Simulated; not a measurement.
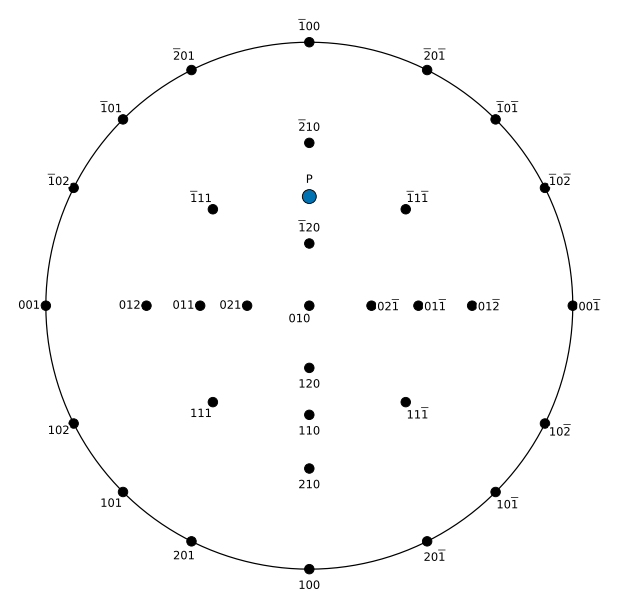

For WO3, the end point of a relaxation with the program, DFT, HSE06, plane waves, PAW: stereographic projection of plane normals (upper hemisphere) centred on (0 1 0). Geometry calculated from the standardised cell; symmetry tolerance 0.002 Å.

a = 3.783 Å, b = 3.783 Å, c = 3.783 Å, α = 90.00°, β = 90.00°, γ = 90.00°.

**Index the pole marked P.**

P is (−1 1 0), 45.0° from the centre.

**What is the angle between the normals of (0 2 1) and (1 0 −2), and what are their d_hkl = 1/|g|?**

113.6°; d = 1.692 Å and 1.692 Å.

The HSE06 relaxation behind this (4 atoms in its input) took 47 s of wall time on 2 threads of Arm Neoverse V1, with a peak memory of 0.79 GiB. The host was shared, and the program was a development build.
